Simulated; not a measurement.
System: CaNiGe$_{2}$.

Space group Cmcm; computed without spin polarisation. The cell comes from a database of computed structures, not from a measurement.

```
CELL_PARAMETERS angstrom
4.21249 0.00000 0.00000
0.00000 17.08807 0.00000
0.00000 0.00000 4.05555
ATOMIC_POSITIONS crystal
Ca 0.00000 0.89111 0.75000
Ca 0.50000 0.39111 0.75000
Ca 0.50000 0.60889 0.25000
Ca 0.00000 0.10889 0.25000
Ni 0.50000 0.82139 0.25000
Ni 0.00000 0.32139 0.25000
Ni 0.00000 0.67861 0.75000
Ni 0.50000 0.17861 0.75000
Ge 0.00000 0.74997 0.25000
Ge 0.50000 0.24997 0.25000
Ge 0.50000 0.75003 0.75000
Ge 0.00000 0.25003 0.75000
Ge 0.00000 0.54294 0.75000
Ge 0.50000 0.04294 0.75000
Ge 0.50000 0.95706 0.25000
Ge 0.00000 0.45706 0.25000
```

Level of theory: DFT PBEsol, scalar-relativistic, plane waves, PAW.

> Which states lie at the band edges, or at the Fermi level if it is a metal?

The calculation finds no gap at the Fermi level. The states at the Fermi level: Ge 4p (55 %), Ni 3d (35 %) and Ge 4s (10 %) by Löwdin projection on a minimal orbital set; in space Ge about 45 %, Ni about 45 % and Ca about 10 %.

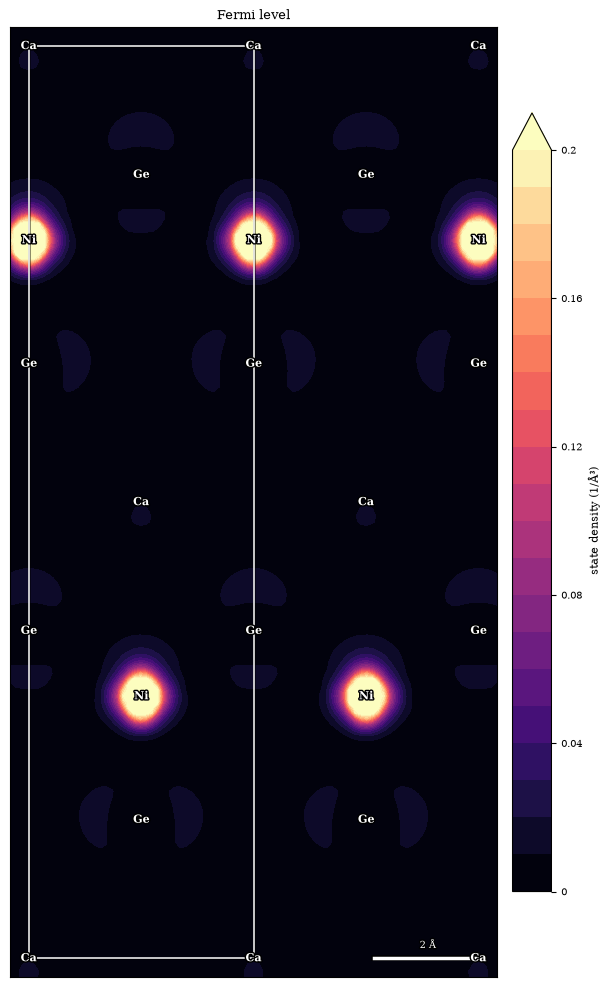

Computed densities of these states (window −0.25 to +0.25 eV about the Fermi level) on the (001) plane of the conventional cell.

In a PAW calculation such maps are meaningful between the atoms, not at the nuclei.

Of two timed runs behind this (inputs of 8 atoms), the shorter needed 20 s of wall time and the longer 52 s, on 2 threads of Intel Xeon 6975P-C (Granite Rapids). Launch command: `dft run input.yaml --threads 2 --pin off --max-ram 4096MiB --backend cpu --events-out ev --progress --plain --runs-dir out`. The hosts were shared, so the times are rough. The program was a development build.
